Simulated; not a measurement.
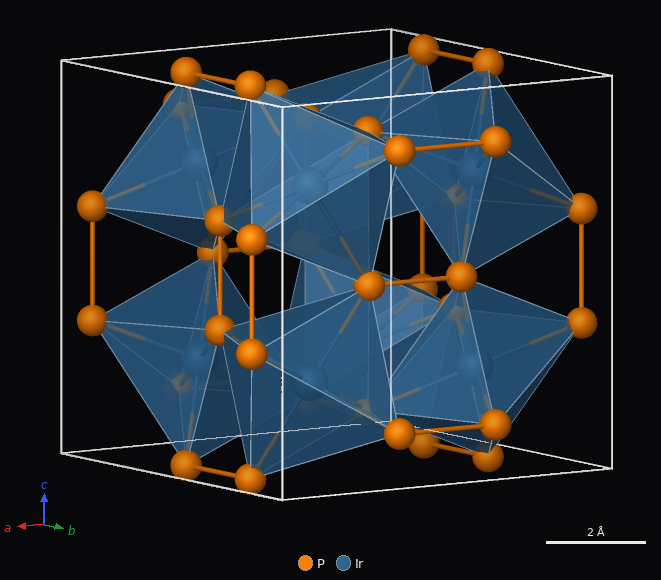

Structure drawing (polyhedral), viewed from a general direction. The lines enclose the conventional unit cell; boundary atoms appear with their images.

Bonds shown: Ir–P up to 2.98 Å, P–P up to 2.48 Å (cut-off distances).

The composition is P$_{3}$Ir.

Question: How is Ir coordinated?

Answer: Six P in a distorted octahedral arrangement at about 2.4 Å.

Question: How far does the bonding extend?

Answer: The bonds build a three-dimensional framework.

Question: Identify the polyhedra and their connectivity.

Answer: The polyhedra are IrP6 octahedra; they share corners.

Provenance: a structure listed in the Materials Project. What is shown is the relaxed result from DFT PBE, scalar-relativistic, plane waves, PAW.

Time and hardware: the PBE cell relaxation behind this (16 atoms in its input) took 3.8 min of wall time on one thread of Intel Xeon Platinum 8259CL (Skylake/Cascade Lake), with a peak memory of 0.72 GiB. The host was shared, and the program was a development build.
